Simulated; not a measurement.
The input:

```
crystal:
  lattice:
    - [4.9177048336, 0.0, 0.0]
    - [0.0, 4.2614789183, 0.0]
    - [0.0, 0.0, 22.9926192905]
  atoms:
    - { symbol: C, position: [0.75, 0.3329292688, 0.3261916316] }
    - { symbol: C, position: [0.25, 0.3329292688, 0.3261916316] }
    - { symbol: C, position: [0.5, 0.4161283432, 0.352922617] }
    - { symbol: C, position: [0.0, 0.4161283432, 0.352922617] }
    - { symbol: C, position: [0.0, 0.5826151395, 0.4064130694] }
    - { symbol: C, position: [0.5, 0.5826151395, 0.4064130694] }
    - { symbol: C, position: [0.75, 0.6658142139, 0.4331440549] }
    - { symbol: C, position: [0.25, 0.6658142139, 0.4331440549] }
    - { symbol: C, position: [0.25, 0.8323010102, 0.4866345073] }
    - { symbol: C, position: [0.75, 0.8323010102, 0.4866345073] }
    - { symbol: C, position: [0.0, 0.9155000846, 0.5133654927] }
    - { symbol: C, position: [0.5, 0.9155000846, 0.5133654927] }
    - { symbol: C, position: [0.5, 0.0819868809, 0.5668559451] }
    - { symbol: C, position: [0.0, 0.0819868809, 0.5668559451] }
    - { symbol: C, position: [0.25, 0.1651859553, 0.5935869306] }
    - { symbol: C, position: [0.75, 0.1651859553, 0.5935869306] }
    - { symbol: C, position: [0.75, 0.3316727516, 0.647077383] }
    - { symbol: C, position: [0.25, 0.3316727516, 0.647077383] }
    - { symbol: C, position: [0.5, 0.414871826, 0.6738083684] }
    - { symbol: C, position: [0.0, 0.414871826, 0.6738083684] }
basis:
  ecutwfc: 420
kpoints:
  mp_grid: { grid: [6, 6, 1] }
hamiltonian:
  xc: pbesol
scf:
  occupations: { method: gaussian, width: 0.05 }
output:
  forces: true
  eigenvalues: true
  write_density: true
  write_potential: true
  elf: true
  volumetric_format: npy
relax:
  adjacent_minimum: "off"
  f_tol: 0.02
  max_steps: 90
  constraints: [{ sites: [0, 1, 2, 3, 4, 5, 6, 7] }]
efield:
  axis: 3
  dipole_correction: true
  ramp_width: 0.04
```

Launched with:
```bash
dft run input.yaml --threads 2 --pin off --max-ram 5120MiB --backend cpu --events-out ev --progress --plain --runs-dir out
```

What does the potential across the slab give for the work function?

The work function is 5.87 eV at the right face and 6.39 eV at the left. The vacuum level is 0.52 eV higher at the left than at the right, so the slab carries a dipole along its normal; the ramp in the vacuum, at or near the edge of the plot, is the dipole correction that keeps each side flat. Some atoms were held fixed in the relaxation, which can itself make the faces differ. The outermost atoms are 7.9 Å apart, which leaves 15.1 Å of vacuum in a cell 23.0 Å high.

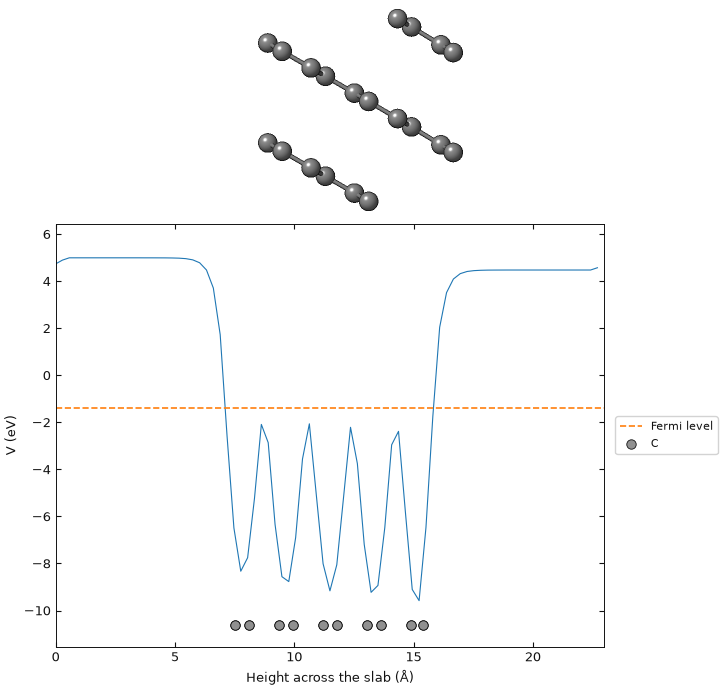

Plane-averaged electrostatic potential energy of an electron across the slab; circles at the bottom mark the heights of the atoms (positions after relaxation). The structure is drawn too.

Run time: the PBEsol relaxation behind this (20 atoms in its input) took 3.7 min on 2 threads of AMD EPYC 7R43 (Zen 3), with a peak memory of 0.91 GiB. The host was shared with other jobs. The program was a development build.
